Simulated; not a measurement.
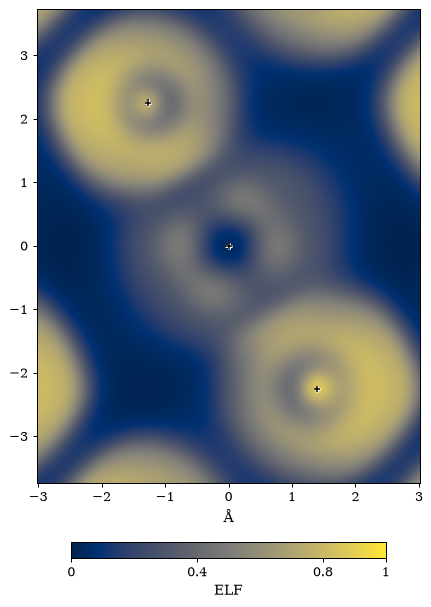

The ELF on a plane through atoms (crosses mark nuclei in the plane).

Computed with Kohn-Sham DFT of a periodic cell, PBEsol, all-electron PAW datasets made for the crystal.

Candidates:
A. CuI, a = 6.06 Å, b = 6.06 Å, c = 6.06 Å, α = 90.00°, β = 90.00°, γ = 90.00°. Space group F-43m; computed pressure about −3 GPa in this cell.
B. MgB2, a = 3.09 Å, b = 3.09 Å, c = 3.52 Å, α = 90.00°, β = 90.00°, γ = 120.00°. Space group P6/mmm; computed pressure about −3 GPa in this cell.
C. TePtSe, a = 3.91 Å, b = 3.91 Å, c = 5.34 Å, α = 90.00°, β = 90.00°, γ = 120.00°. Space group P3m1; a structure from a database of computed crystals, not necessarily the ambient phase; computed pressure about −2 GPa in this cell.

Q: Which candidate gave the map?

A: Candidate C: TePtSe on the (110) plane of the conventional cell, which holds Pt, Te and Se. Pt–Se (2.59 Å): the ELF is about 0.45 at the midpoint. Te–Pt (2.65 Å): the ELF is about 0.55 at the midpoint.

Run times: 3 timed runs behind this (inputs of 2 to 3 atoms) needed 2.4 to 17 s of wall time each, on 2 threads of various AMD EPYC and Arm Neoverse processors. The hosts were shared, so the times are rough. The program was a development build.
